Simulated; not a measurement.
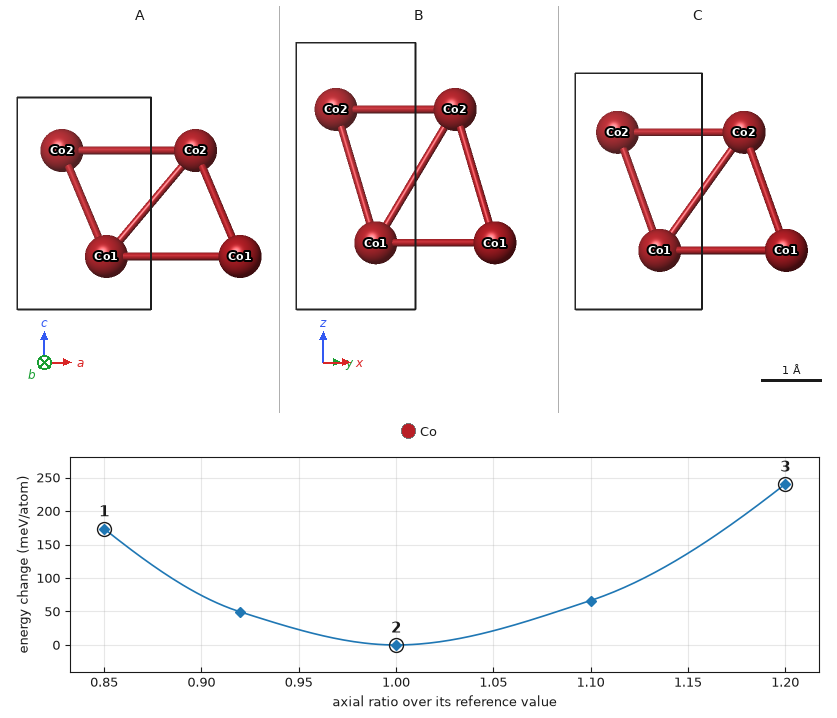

A scan of a crystal of Co (P6_3/mmc): the ratio of the cell's length along z to its lengths across, counted as 1 for the reference, is changed at fixed volume (a c/a path), with the atoms kept at their fractional coordinates. x, y and z are the Cartesian axes of the input. The frames are shuffled; the numbered points of the plot belong to them. Style: ball-and-stick. Shown: the cell of the calculation, repeated 2 × 4 × 1 with one cell outlined, along the b axis.

All numbers below come from DFT PBEsol, scalar-relativistic, plane waves, PAW. (plane-wave cutoff 420 eV; k-point mesh 30 × 30 × 16; occupations gaussian; smearing width 0.15 eV; collinear spin). Energies (free energies at the smearing named) are counted from the relaxed crystal.

### Which frame belongs to which numbered point?

Point 1 is frame A (the relative ratio 0.85, 173.6 meV/atom); 2 is frame C (the relative ratio 1.00, 0.0 meV/atom); 3 is frame B (the relative ratio 1.20, 240.3 meV/atom). The lowest computed point lies at the relative ratio 1.00 (0.0 meV/atom). At the ends of the scan the energy is 173.6 meV/atom (0.85) and 240.3 meV/atom (1.20). The distortion keeps the space group P6_3/mmc. At the relative ratio 1.20 the cell of the drawing goes a 2.456 → 2.312 Å, b 2.456 → 2.312 Å, c 3.969 → 4.482 Å.

Time and hardware: 5 of the runs behind this (PBEsol single point; inputs of 2 atoms) took 64 to 78 s of wall time each (median 70 s), on one thread of Intel Xeon Platinum 8259CL (Skylake/Cascade Lake). Launch command: `dft run input.yaml --threads 1 --pin off --max-ram 2560MiB --backend cpu --events-out ev --progress --plain --runs-dir out`. The hosts were shared, and the program was a development build.
